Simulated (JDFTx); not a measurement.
# Al (Aluminum) (Fm-3m) in JDFTx: convergence with cutoff

Aim: find how far cutoff must go before the results for Al (Aluminum) settle, at PBE. This setting moves, with any that are tied to it; all else stays.

All numbers are computed with JDFTx 1.7.0 (patched build); they aren't measurements. Logs are shortened: lines on timing, memory, paths and dates and some standing lists are left out, and cuts for length are marked. The log counts tension as positive stress, the text compression.

## Step 1: The crystal as given

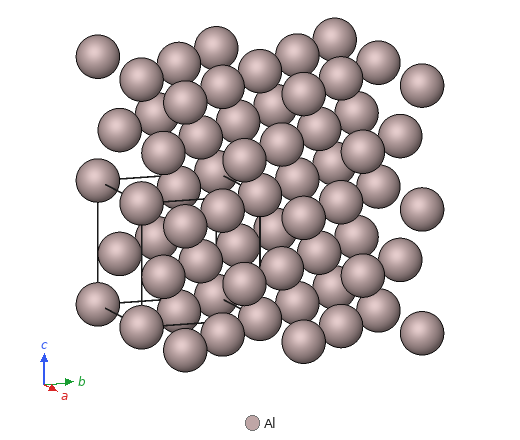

The structure, seen slightly off an axis (aluminium light grey).

## Step 2: With cutoff 217.691 eV

The input, Al.in:

```
include Al.lattice
coords-type Lattice
include Al.ionpos

ion-species pseudo/Al.upf
elec-cutoff 8
elec-ex-corr gga-PBE
kpoint-folding 11 11 11
elec-smearing Fermi 0.0018374661
elec-n-bands 6
electronic-SCF nIterations 100 energyDiffThreshold 1e-09
electronic-minimize nIterations 30 energyDiffThreshold 1e-7
converge-empty-states yes
forces-output-coords Cartesian

dump-name run.$VAR
dump End Ecomponents EigStats BandEigs Kpoints Forces Stress
```

The input, Al.lattice:

```
lattice \
    0.0000000000     3.8263269058     3.8263269058 \
    3.8263269058     0.0000000000     3.8263269058 \
    3.8263269058     3.8263269058     0.0000000000
```

The input, Al.ionpos:

```
ion Al     0.0000000000     0.0000000000     0.0000000000 1
```

Potentials or basis: PseudoDojo-SR-PBE-0.5-stringent.

On the command line:

```bash
jdftx -c 1 -i Al.in -o Al.out
```

It took 1.4 s on 1 thread of Intel Xeon Platinum 8488C (Sapphire Rapids), shared host; peak memory 0.05 GiB.

Results:

```
Free energy            : -56.8178 eV
Pressure               : -0.3 GPa
Band gap on the k mesh : none (metal or under the smearing width)
```

## Step 3: With cutoff 272.114 eV

Al.in: that of step 2 with these lines changed.

```diff
@@ -5,3 +5,3 @@
 ion-species pseudo/Al.upf
-elec-cutoff 8
+elec-cutoff 10
 elec-ex-corr gga-PBE
```

Al.lattice is that of step 2.

Al.ionpos is that of step 2.

Potentials or basis: PseudoDojo-SR-PBE-0.5-stringent.

On the command line:

```bash
jdftx -c 1 -i Al.in -o Al.out
```

Run time: 1.6 s. Hardware: 1 thread of Intel Xeon Platinum 8488C (Sapphire Rapids), shared host; peak memory 0.05 GiB.

What came out:

| Item | Value |
| --- | --- |
| Free energy | -56.8494 eV |
| Pressure | -1.0 GPa |
| Band gap on the k mesh | none (metal or under the smearing width) |

## Step 4: With cutoff 326.537 eV

Al.in: that of step 3 with these lines changed.

```diff
@@ -5,3 +5,3 @@
 ion-species pseudo/Al.upf
-elec-cutoff 10
+elec-cutoff 12
 elec-ex-corr gga-PBE
```

Al.lattice is that of step 3.

Al.ionpos is that of step 3.

On the command line:

```bash
jdftx -c 1 -i Al.in -o Al.out
```

Run time: 2.4 s. Hardware: 1 thread of Intel Xeon Platinum 8488C (Sapphire Rapids), shared host; peak memory 0.05 GiB.

What came out:

```
Free energy            : -56.8746 eV
Pressure               : -1.3 GPa
Band gap on the k mesh : none (metal or under the smearing width)
```

## Step 5: With cutoff 380.959 eV

Al.in: that of step 4 with these lines changed.

```diff
@@ -5,3 +5,3 @@
 ion-species pseudo/Al.upf
-elec-cutoff 12
+elec-cutoff 14
 elec-ex-corr gga-PBE
```

Al.lattice is that of step 4.

Al.ionpos is that of step 4.

On the command line:

```bash
jdftx -c 1 -i Al.in -o Al.out
```

Wall time 2.6 s (1 thread of Intel Xeon Platinum 8488C (Sapphire Rapids), shared host); peak memory 0.05 GiB.

Results:

```
Free energy            : -56.8870 eV
Pressure               : -1.1 GPa
Band gap on the k mesh : none (metal or under the smearing width)
```

## Step 6: With cutoff 435.382 eV

Al.in: that of step 5 with these lines changed.

```diff
@@ -5,3 +5,3 @@
 ion-species pseudo/Al.upf
-elec-cutoff 14
+elec-cutoff 16
 elec-ex-corr gga-PBE
```

Al.lattice is that of step 5.

Al.ionpos is that of step 5.

Potentials or basis: PseudoDojo-SR-PBE-0.5-stringent.

On the command line:

```bash
jdftx -c 1 -i Al.in -o Al.out
```

It took 2.9 s on 1 thread of Intel Xeon Platinum 8488C (Sapphire Rapids), shared host; peak memory 0.05 GiB.

Results:

```
Free energy            : -56.8960 eV
Pressure               : -0.8 GPa
Band gap on the k mesh : none (metal or under the smearing width)
```

## Step 7: With cutoff 489.805 eV

Al.in: that of step 6 with these lines changed.

```diff
@@ -5,3 +5,3 @@
 ion-species pseudo/Al.upf
-elec-cutoff 16
+elec-cutoff 18
 elec-ex-corr gga-PBE
```

Al.lattice is that of step 6.

Al.ionpos is that of step 6.

On the command line:

```bash
jdftx -c 1 -i Al.in -o Al.out
```

Run time: 5.6 s. Hardware: 1 thread of Intel Xeon Platinum 8488C (Sapphire Rapids), shared host; peak memory 0.05 GiB.

Results (log left out):

* Free energy: -56.8986 eV
* Pressure: -0.7 GPa
* Band gap on the k mesh: none (metal or under the smearing width)

## Step 8: With cutoff 544.228 eV

Al.in: that of step 7 with these lines changed.

```diff
@@ -5,3 +5,3 @@
 ion-species pseudo/Al.upf
-elec-cutoff 18
+elec-cutoff 20
 elec-ex-corr gga-PBE
```

Al.lattice is that of step 7.

Al.ionpos is that of step 7.

On the command line:

```bash
jdftx -c 1 -i Al.in -o Al.out
```

Wall time 5.7 s (1 thread of Intel Xeon Platinum 8488C (Sapphire Rapids), shared host); peak memory 0.05 GiB.

Results (log left out):

```yaml
Free_energy: -56.8990 eV
Pressure: -0.7 GPa
Band_gap_on_the_k_mesh: none (metal or under the smearing width)
```

## Step 9: With cutoff 625.862 eV

Al.in: that of step 8 with these lines changed.

```diff
@@ -5,3 +5,3 @@
 ion-species pseudo/Al.upf
-elec-cutoff 20
+elec-cutoff 23
 elec-ex-corr gga-PBE
```

Al.lattice is that of step 8.

Al.ionpos is that of step 8.

Potentials or basis: PseudoDojo-SR-PBE-0.5-stringent.

On the command line:

```bash
jdftx -c 1 -i Al.in -o Al.out
```

Wall time 6.5 s (1 thread of Intel Xeon Platinum 8488C (Sapphire Rapids), shared host); peak memory 0.05 GiB.

Results (log left out):

* Free energy: -56.8991 eV
* Pressure: -0.7 GPa
* Band gap on the k mesh: none (metal or under the smearing width)

## Step 10: With cutoff 734.707 eV

Al.in: that of step 9 with these lines changed.

```diff
@@ -5,3 +5,3 @@
 ion-species pseudo/Al.upf
-elec-cutoff 23
+elec-cutoff 27
 elec-ex-corr gga-PBE
```

Al.lattice is that of step 9.

Al.ionpos is that of step 9.

Potentials or basis: PseudoDojo-SR-PBE-0.5-stringent.

On the command line:

```bash
jdftx -c 1 -i Al.in -o Al.out
```

Output:

```text
*************** JDFTx 1.7.0 (patched build) ***************

[... 9 lines left out ...]
---------- Initializing the Grid ----------
R =
[            0      3.82633      3.82633  ]
[      3.82633            0      3.82633  ]
[      3.82633      3.82633            0  ]
unit cell volume = 112.041
G =
[  -0.821047   0.821047   0.821047  ]
[   0.821047  -0.821047   0.821047  ]
[   0.821047   0.821047  -0.821047  ]
Minimum fftbox size, Smin = [  28  28  28  ]
Chosen fftbox size, S = [  28  28  28  ]

---------- Exchange Correlation functional ----------
Initalized PBE GGA exchange.
Initalized PBE GGA correlation.

---------- Setting up pseudopotentials ----------
Width of ionic core gaussian charges (only for fluid interactions / plotting) set to 0

Reading pseudopotential file 'pseudo/Al.upf':
  'Al' pseudopotential, 'PBE' functional
  Generated using ONCVPSP code by D. R. Hamann
  3 valence electrons, 2 orbitals, 6 projectors, 1001 radial grid points, with lMax = 2
    3S    l: 0   occupation:  2.0   eigenvalue: -0.284914
    3P    l: 1   occupation:  1.0   eigenvalue: -0.099668
  Core radius for overlap checks: 1.74 bohrs.

Initialized 1 species with 1 total atoms.

Folded 1 k-points by 11x11x11 to 1331 k-points.

---------- Setting up k-points, bands, fillings ----------
Reduced to 56 k-points under symmetry.
Computing the number of bands and number of electrons
Calculating initial fillings.
nElectrons:   3.000000   nBands: 6   nStates: 56

----- Setting up reduced wavefunction bases (one per k-point) -----
average nbasis = 750.995 , ideal nbasis = 750.785

---------- Setting up ewald sum ----------
Optimum gaussian width for ewald sums = 1.950672 bohr.
Real space sum over 2197 unit cells with max indices [  6  6  6  ]
Reciprocal space sum over 2197 terms with max indices [  6  6  6  ]

---------- Allocating electronic variables ----------
Initializing wave functions:  linear combination of atomic orbitals
Note: number of bands (6) exceeds available atomic orbitals (4)
Al pseudo-atom occupations:   s ( 2 )  p ( 1 )
	FillingsUpdate:  mu: +0.312373124  nElectrons: 3.000000
LCAOMinimize: Iter:   0  F: -2.0664073545797201  |grad|_K:  1.462e-04  alpha:  1.000e+00
	FillingsUpdate:  mu: +0.312413769  nElectrons: 3.000000
LCAOMinimize: Iter:   1  F: -2.0664282109135756  |grad|_K:  9.183e-07  alpha:  9.684e-01  linmin:  7.962e-02  cgtest: -6.109e-01
	FillingsUpdate:  mu: +0.312413746  nElectrons: 3.000000
LCAOMinimize: Iter:   2  F: -2.0664282114341113  |grad|_K:  5.670e-07  alpha:  9.814e-01  linmin: -4.650e-05  cgtest:  6.210e-01
LCAOMinimize: Encountered beta<0, resetting CG.
	FillingsUpdate:  mu: +0.312413588  nElectrons: 3.000000
LCAOMinimize: Iter:   3  F: -2.0664282117468096  |grad|_K:  2.365e-09  alpha:  9.647e-01  linmin:  7.466e-03  cgtest: -4.984e-02
LCAOMinimize: Converged (|Delta F|<1.000000e-06 for 2 iters).

-------- Electronic minimization -----------
Will mix electronic density at each iteration.
	FillingsUpdate:  mu: +0.312413588  nElectrons: 3.000000
	FillingsUpdate:  mu: +0.289710433  nElectrons: 3.000000
SCF: Cycle:  0   F: -2.090735583725007   dF: -2.431e-02   |Residual|: 8.640e-03   |deigs|: 5.900e-01
	FillingsUpdate:  mu: +0.289474924  nElectrons: 3.000000
SCF: Cycle:  1   F: -2.090987693342886   dF: -2.521e-04   |Residual|: 4.975e-03   |deigs|: 1.101e-02
	FillingsUpdate:  mu: +0.289473487  nElectrons: 3.000000
SCF: Cycle:  2   F: -2.091006735556736   dF: -1.904e-05   |Residual|: 2.543e-04   |deigs|: 2.151e-03
	FillingsUpdate:  mu: +0.289472798  nElectrons: 3.000000
SCF: Cycle:  3   F: -2.091008437492991   dF: -1.702e-06   |Residual|: 1.207e-04   |deigs|: 6.833e-04
	FillingsUpdate:  mu: +0.289473831  nElectrons: 3.000000
SCF: Cycle:  4   F: -2.091008870004286   dF: -4.325e-07   |Residual|: 1.914e-05   |deigs|: 6.198e-04
	FillingsUpdate:  mu: +0.289474413  nElectrons: 3.000000
SCF: Cycle:  5   F: -2.091008949397009   dF: -7.939e-08   |Residual|: 1.138e-05   |deigs|: 3.299e-04
	FillingsUpdate:  mu: +0.289474832  nElectrons: 3.000000
SCF: Cycle:  6   F: -2.091008975381874   dF: -2.598e-08   |Residual|: 2.355e-06   |deigs|: 3.725e-04
	FillingsUpdate:  mu: +0.289474911  nElectrons: 3.000000
SCF: Cycle:  7   F: -2.091008979584787   dF: -4.203e-09   |Residual|: 8.416e-07   |deigs|: 2.148e-04
	FillingsUpdate:  mu: +0.289474933  nElectrons: 3.000000
SCF: Cycle:  8   F: -2.091008981609995   dF: -2.025e-09   |Residual|: 5.601e-07   |deigs|: 2.557e-04
	FillingsUpdate:  mu: +0.289474932  nElectrons: 3.000000
SCF: Cycle:  9   F: -2.091008981832393   dF: -2.224e-10   |Residual|: 7.885e-07   |deigs|: 1.124e-04
	FillingsUpdate:  mu: +0.289474931  nElectrons: 3.000000
SCF: Cycle: 10   F: -2.091008981963919   dF: -1.315e-10   |Residual|: 8.454e-07   |deigs|: 2.132e-04
SCF: Converged (|Delta E|<1.000000e-09 for 2 iters).

Setting wave functions to eigenvectors of Hamiltonian
Converging empty states (this may take a while):
EmptyStates: None of the convergence criteria satisfied.
|deigs|: 7.903e-04

# Stress tensor in Cartesian coordinates [Eh/a0^3]:
[  2.24966e-05            0            0  ]
[            0  2.24966e-05            0  ]
[            0            0  2.24966e-05  ]

# Ionic positions in lattice coordinates:
ion Al   0.000000000000000   0.000000000000000   0.000000000000000 1

# Forces in Cartesian coordinates:
force Al  -0.000000000000000   0.000000000000000  -0.000000000000000 1

# Energy components:
   Eewald =       -2.6960424241637568
       EH =        0.0036043153171874
     Eloc =        0.2295304260006315
      Enl =        0.3761616700150407
      Exc =       -1.0816586240125927
 Exc_core =        0.2269441999435104
       KE =        0.8505988296521690
-------------------------------------
     Etot =       -2.0908616072478106
       TS =        0.0001473747161085
-------------------------------------
        F =       -2.0910089819639190

IonicMinimize: Iter:   0  F: -2.091008981963919  |grad|_K:  0.000e+00
IonicMinimize: Converged (|grad|_K<1.000000e-04).

#--- Lowdin population analysis ---
# oxidation-state Al +0.045

Dumping 'run.eigStats' ...
	eMin: -0.118690 at state 0 ( [ +0.000000 +0.000000 +0.000000 ] spin 0 )
	HOMO: +0.289221 at state 32 ( [ +0.000000 +0.363636 -0.454545 ] spin 0 )
	mu  : +0.289475
	LUMO: +0.290224 at state 38 ( [ +0.090909 +0.181818 +0.454545 ] spin 0 )
	eMax: +0.959617 at state 28 ( [ +0.000000 +0.272727 -0.363636 ] spin 0 )
	HOMO-LUMO gap: +0.001004
	Optical gap  : +0.023731 at state 32 ( [ +0.000000 +0.363636 -0.454545 ] spin 0 )
WARNING: the last solve of the electrons (or of bands or displaced states from it) ended unconverged.
Done!
```

Wall time 9.4 s (1 thread of Intel Xeon Platinum 8488C (Sapphire Rapids), shared host); peak memory 0.05 GiB.

Results:

```yaml
Free_energy: -56.8993 eV
Pressure: -0.7 GPa
Band_gap_on_the_k_mesh: none (metal or under the smearing width)
```

## Step 11: Summary

```tsv
cutoff	energy less the tightest run, at zero smearing (meV/atom)	pressure (GPa)	SCF cycles	CPU time (s)	peak memory (GiB)
217.691 eV	81.42	-0.30	9	1.4	0.05
272.114 eV	49.89	-1.03	9	1.6	0.05
326.537 eV	24.64	-1.26	10	2.4	0.05
380.959 eV	12.23	-1.14	10	2.6	0.05
435.382 eV	3.29	-0.84	10	2.9	0.05
489.805 eV	0.68	-0.70	11	5.6	0.05
544.228 eV	0.23	-0.66	10	5.7	0.05
625.862 eV	0.13	-0.66	11	6.5	0.05
734.707 eV	0.00	-0.66	11	9.4	0.05
```

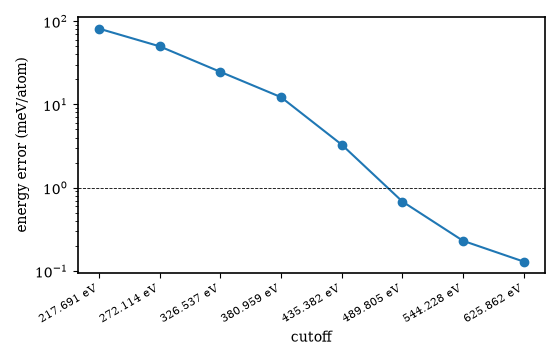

Size of the energy error against the tightest run, which is left out; errors under 0.01 meV/atom are drawn at 0.01, and the dashed line marks 1 meV/atom.

Against the tightest run, the energy stays within 1 meV/atom from 489.805 eV on; the pressure stays within 0.1 GPa from 489.805 eV on. The tightest run that finished is the yardstick and may itself not be fully converged.

Caveats: the empty levels aren't tightly converged.
